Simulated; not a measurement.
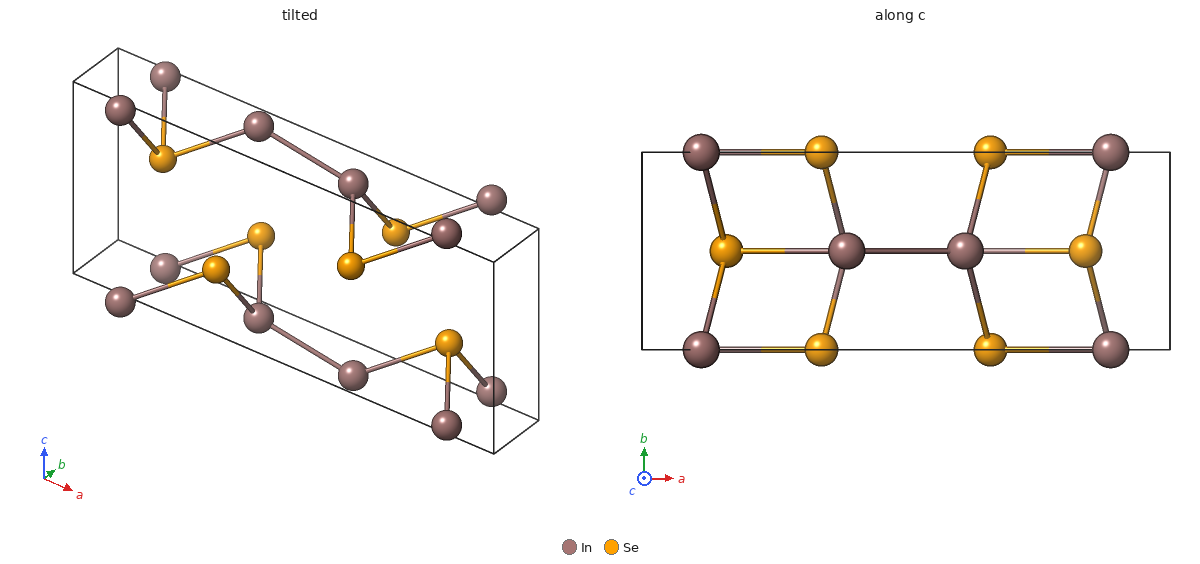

The structure above is drawn in ball-and-stick style and viewed slightly off an axis and along the c axis. The frame is the conventional unit cell; atoms at its boundary are shown with their periodic copies. Some atoms of the next cells are drawn as well.

Bond cut-offs: In–In up to 3.01 Å, In–Se up to 3.38 Å (cut-off distances).

The composition is InSe.

Question: What are the neighbours of Se?

Answer: Each Se has three In in a trigonal pyramidal arrangement.

Question: Describe the connectivity.

Answer: The contacts within bonding distance build InSe layers parallel to (001).

Origin of the cell: a structure based on an entry of the Crystallography Open Database. It was relaxed at fixed volume with DFT r2SCAN, scalar-relativistic, plane waves, PAW.
